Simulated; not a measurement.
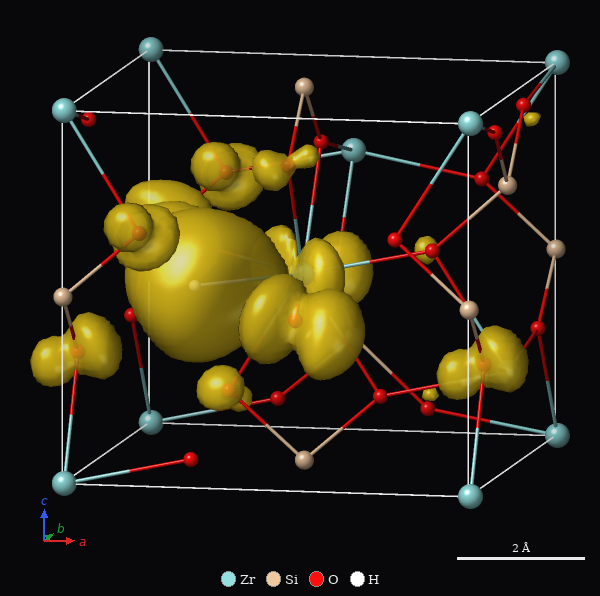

Zr4Si4HO16 (cell with a defect). Isosurface of the spin density (up minus down) at +0.01 e/Å³ (yellow), seen slightly off an axis. Sticks mark near contacts.

PAW files of the earlier set (soft_1); spin-polarised.

Computed with DFT PBE-D3(BJ), scalar-relativistic, plane waves, PAW.

The density is the valence pseudo-density of a PAW calculation; it isn't the true density close to the nuclei.

```cif
data_structure
_symmetry_space_group_name_H-M 'P 1'
_symmetry_Int_Tables_number 1
_cell_length_a 6.5592
_cell_length_b 6.5592
_cell_length_c 5.9553
_cell_angle_alpha 90.000
_cell_angle_beta 90.000
_cell_angle_gamma 90.000
_cell_volume 256.22
loop_
_atom_site_label
_atom_site_type_symbol
_atom_site_fract_x
_atom_site_fract_y
_atom_site_fract_z
_atom_site_occupancy
Zr1 Zr 0.98944 0.50637 0.25094 1
Zr2 Zr 0.00454 0.00439 0.00027 1
Si1 Si 0.00176 0.00166 0.50033 1
Si2 Si 0.50863 0.98799 0.24897 1
O1 O 0.49086 0.30609 0.81953 1
O2 O 0.68886 0.98845 0.06365 1
O3 O 0.99867 0.19009 0.32270 1
O4 O 0.31748 0.99801 0.07629 1
O5 O 0.53767 0.17193 0.42768 1
O6 O 0.19024 0.99913 0.67782 1
O7 O 0.50035 0.80442 0.42979 1
O8 O 0.30591 0.49145 0.18057 1
Zr3 Zr 0.50644 0.98958 0.74959 1
Zr4 Zr 0.48814 0.48828 0.50016 1
Si3 Si 0.49129 0.49145 0.00011 1
Si4 Si 0.98803 0.50837 0.75156 1
O9 O 0.99603 0.82003 0.31744 1
O10 O 0.17206 0.53649 0.57294 1
O11 O 0.49255 0.67852 0.82296 1
O12 O 0.80438 0.50048 0.57073 1
O13 O 0.98877 0.68878 0.93675 1
O14 O 0.67835 0.49266 0.17730 1
O15 O 0.99749 0.31737 0.92451 1
O16 O 0.82018 0.99568 0.68325 1
H1 H 0.26934 0.26817 0.49614 1
```

**Describe the spin distribution.**

The largest spin moments sit on H: +0.5 μB in one cell of 25 atoms, with smaller moments on other sites: O (up to +0.10 μB): with much of the spin spread outside that site. The cell of the calculation (25 atoms) carries 1.0 μB of net spin moment.

The PBE-D3(BJ) relaxation behind this (25 atoms in its input) took 30 s (wall time) on 4 threads of Intel Xeon Platinum 8488C (Sapphire Rapids), with a peak memory of 1.1 GiB. Launch command: `dft run input.yaml --threads 4 --pin off --max-ram 10240MiB --backend cpu --events-out ev --progress --plain --runs-dir out`. The host was shared, so the time is rough. The program was a development build.
